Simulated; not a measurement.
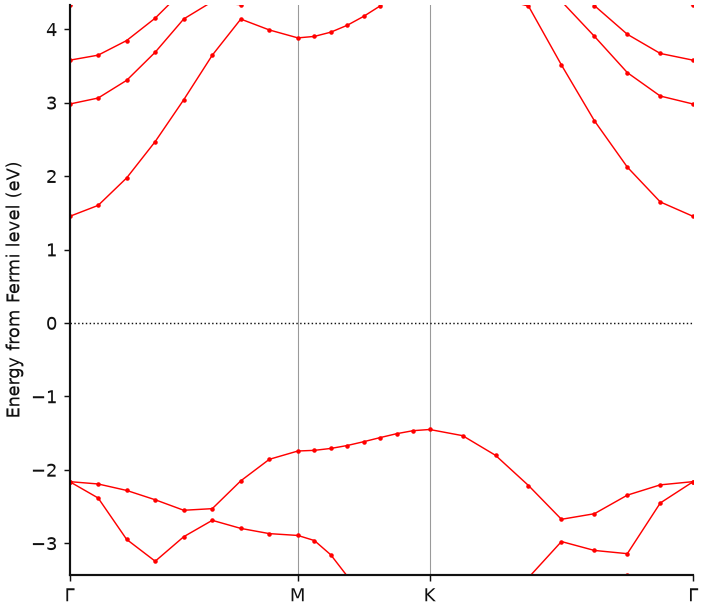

Band structure. Energies are counted from the Fermi level.

Q: Which of these calculations gave it?
A. AlN (slab), 2 atoms in the cell, honeycomb type, in a field of 0.2 V/Å along the normal; PBE+D3(BJ)
B. C (slab), 2 atoms in the cell, strain along x −0.020, atoms relaxed; PBE+D3(BJ)
C. Sc2C (slab), 3 atoms in the cell, strain along x +0.050, atoms relaxed; PBE+D3(BJ)
D. BN (slab), 2 atoms in the cell; PBE+D3(BJ)+SOC

A: A. The material is gapped. The gap along this path is 2.90 eV and indirect, from the valence-band top at K to the conduction-band bottom at Γ; the smallest direct gap is 3.61 eV, at Γ. The top valence level at K is a single band, not degenerate (spin aside). The direct gaps are 5.63 eV at M and 3.61 eV at Γ.

Method: DFT PBE+D3(BJ), scalar-relativistic, plane waves, PAW, no spin polarisation, 9×9×1 k mesh, 420 eV cutoff, Gaussian smearing of 0.02 eV.

Wall-clock times: PBE+D3(BJ) single point (2 atoms), 5.4 s; PBE+D3(BJ) single point with spin-orbit coupling (2 atoms), 42 s; PBE+D3(BJ) relaxation (2 runs, 2 to 3 atoms), 35 s to 1.7 min each. They ran on one thread (processor not recorded). This isn't a like-for-like benchmark. The program was a development build.
